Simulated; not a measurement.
```
CELL_PARAMETERS angstrom
0.00000 0.00000 -7.65226
7.65226 0.00000 -3.82613
0.00000 -7.65226 -3.82613
ATOMIC_POSITIONS crystal
Cu 0.50000 0.00000 0.00000
W 0.00000 0.00000 0.00000
W 0.25816 0.00000 0.48369
W 0.74184 0.00000 0.51631
W 0.25816 0.48369 0.00000
W 0.74184 0.51631 0.00000
W 0.50000 0.50000 0.50000
W 0.00000 0.50000 0.50000
O 0.25000 0.50000 0.50000
O 0.75000 0.50000 0.50000
O 0.00000 0.50000 0.00000
O 0.50000 0.50000 0.00000
O 0.00000 0.00000 0.50000
O 0.50000 0.00000 0.50000
O 0.24270 0.00000 0.00000
O 0.75730 0.00000 0.00000
O 0.62466 0.49940 0.25129
O 0.12405 0.50060 0.25129
O 0.37534 0.50060 0.74871
O 0.87595 0.49940 0.74871
O 0.37412 0.00000 0.25176
O 0.87387 0.00000 0.25227
O 0.62588 0.00000 0.74824
O 0.12613 0.00000 0.74773
O 0.37412 0.25176 0.00000
O 0.87387 0.25227 0.00000
O 0.12405 0.25129 0.50060
O 0.62466 0.25129 0.49940
O 0.12613 0.74773 0.00000
O 0.62588 0.74824 0.00000
O 0.37534 0.74871 0.50060
O 0.87595 0.74871 0.49940
```

Spin-polarised.

Theory: DFT PBE, scalar-relativistic, plane waves, PAW.

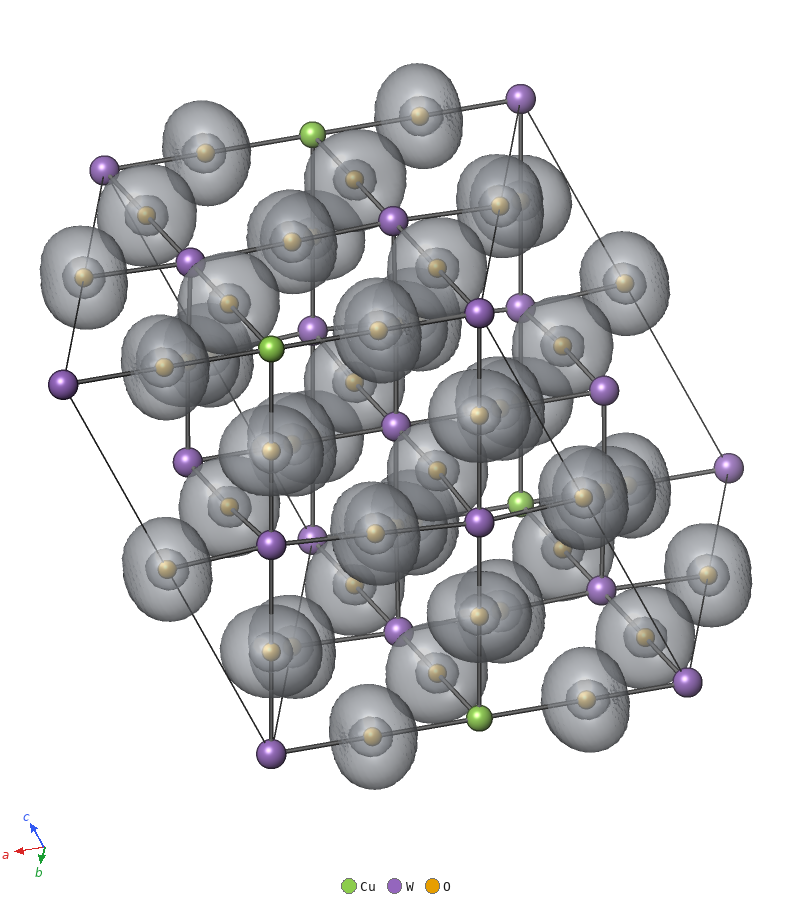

CuW$_{7}$O$_{24}$ (cell with a defect). Isosurface of the electron localisation function at 0.7 (grey), seen at an oblique angle. Only the valence region is drawn (cores and ρ < 0.01 e/Å³ removed). Sticks mark near contacts.

In a PAW calculation such maps are meaningful between the atoms, not at the nuclei.

> Identify the bonds, lone pairs and shells in this picture.

At this value the surface marks out 24 regions wrapped around O (the valence shell of each), counted in one cell of 32 atoms. Regions shared between cells count once. Profiles from the grid: W–O (1.77 Å): the ELF peaks at about 0.75 in the valence shell of O, 0.5 Å from its nucleus, and drops to about 0.25 between the two atoms. Cu–O (1.93 Å): the ELF peaks at about 0.85 in the valence shell of O, 0.6 Å from its nucleus, and is about 0.20 at the midpoint (no localised pair shows between them).

Cost: a run of the PBE relaxation behind this (32 atoms in its input) took 3.7 min of wall time on 4 threads of Arm Neoverse V2, with a peak memory of 1.7 GiB. Launch command: `dft run input.yaml --threads 4 --pin off --max-ram 8192MiB --backend cpu --events-out ev --progress --plain --runs-dir out`. The host was shared, and the program was a development build.
